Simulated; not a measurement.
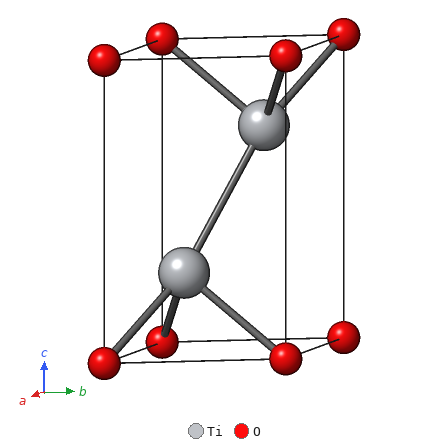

System: Ti₂O, space group P-3m1 (No. 164). The picture shows the cell.

The given structure:
```yaml
crystal:
  lattice:
    - [2.96881, 0.00000, 0.00000]
    - [-1.48441, 2.57107, 0.00000]
    - [0.00000, 0.00000, 4.88874]
  atoms:
    - { symbol: Ti, position: [0.66667, 0.33333, 0.27076] }
    - { symbol: Ti, position: [0.33333, 0.66667, 0.72924] }
    - { symbol: O, position: [0.00000, 0.00000, 0.00000] }
```

How it was computed, with an electronic-structure code: deformation of a crystal at fixed volume, lengths along the axis scaled against those across it, fractional coordinates fixed, by plane-wave density functional theory with PAW datasets, free energies less that of the undisturbed cell; scalar-relativistic. Level: r2SCAN+U, no spin polarisation.

wave cutoff 500 eV; k mesh 24×24×12; occupations Gaussian; smearing width 0.15 eV; k shift (0, 0, 0) (mesh steps); start relaxed; path axial; axis direction (0, 0, 1) (Cartesian unit vector).

What does the calculation give for the energy change against relative axial ratio? The relative axial ratio takes the values 0.80, 0.85, 0.92, 0.96, 1.00, 1.05, 1.10, 1.20, 1.30.

The energy change is 330 meV/atom at relative axial ratio 0.80 and 372 meV/atom at 1.30; the lowest computed point is at relative axial ratio 1.00 (0 meV/atom), and no other minimum shows.

| axial ratio relative to the start | energy change (meV/atom) |
| --- | --- |
| 0.80 | 330 |
| 0.85 | 178 |
| 0.92 | 47 |
| 0.96 | 11 |
| 1.00 | 0 |
| 1.05 | 15 |
| 1.10 | 55 |
| 1.20 | 188 |
| 1.30 | 372 |

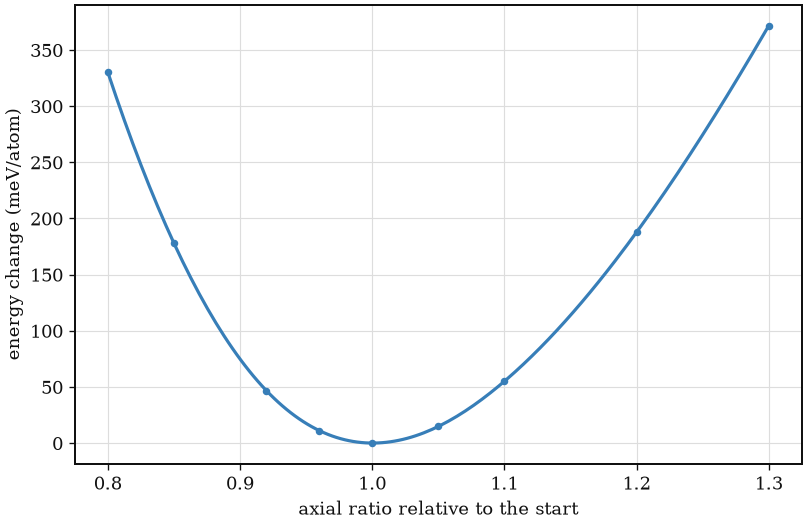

Keep in mind: bands overlap; no spin polarisation, a magnetic state may lie lower; the atomic fractions, and in a volume scan the shape, are frozen while scaling, which makes layered, chain and framework solids too stiff.

Cost: 9 of the runs behind this (r2SCAN+U single point; inputs of 3 atoms) needed 41 to 51 s of wall time each (median 43 s), on one thread of Intel Xeon Platinum 8559C (Emerald Rapids). Launch command: `dft run input.yaml --threads 1 --pin off --max-ram 2560MiB --backend cpu --events-out ev --progress --plain --runs-dir out`. The hosts were shared, and the program was a development build.
